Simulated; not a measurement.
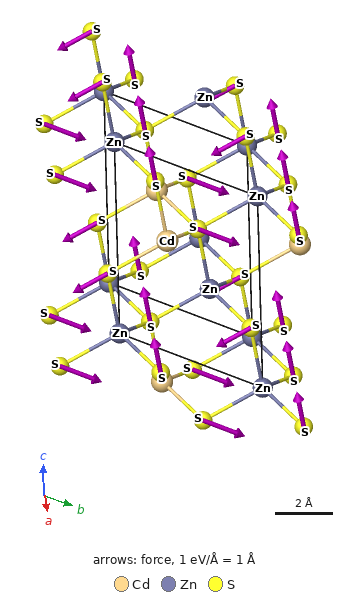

Starting geometry of solid Zn$_{2}$CdS$_{3}$ (set up in Imm2) with the computed forces as purple arrows. The picture is a ball-and-stick view of the cell of the calculation, seen from a free direction.

Case: 2 of 3 Cd sites taken by Zn, cell and atoms relaxed.

Theory: DFT PBE, scalar-relativistic, plane waves, PAW. (plane-wave cutoff 420 eV; k-point mesh 8 × 8 × 8; occupations gaussian; smearing width 0.02 eV; no spin polarisation; cell and atoms relaxed; force threshold 0.015 eV/Å; at most 60 steps)

Q: What follows when this structure is relaxed?

A: It isn't relaxed: the largest force vector, on an S atom, is 1.65 eV/Å. The atoms end up moving mostly along the starting forces (cosine between the two patterns 0.98). An S atom moves most relative to the cell: 0.18 Å along +b. Largest moves by element: S 0.18 Å, Zn 0.04 Å, Cd 0.02 Å. Cell: a 3.963 → 3.941 Å (−0.6 %), b 5.605 → 5.623 Å (+0.3 %), c 6.864 → 6.860 Å (−0.1 %). Volume −0.3 %. Some distances before and after: Cd–S 2.427 → 2.559 Å, S–Zn 2.427 → 2.357 Å. Among the angles between lasting bonds that change: Zn–S–Zn 109.5° → 117.5°, Cd–S–Cd 109.5° → 101.7°, S–Cd–S 109.5° → 101.7°. The space group stays Imm2 (No. 44). Over 3 accepted moves (4 points after the start) the energy falls by 0.333 eV per cell of the calculation. The largest force component goes from 1.7 to 0.0055 eV/Å. Pressure: 0.97 GPa at the start and 0.02 GPa at the end. The SCF was repeated once at an unchanged geometry on a basis and grid sized afresh for the cell, which shifted the energy by 0.1 meV per cell of the calculation at most. The run took 77 s on 1 thread of AMD EPYC 9R45 96-Core Processor (Zen 5), on a shared host, peak memory 0.67 GiB.
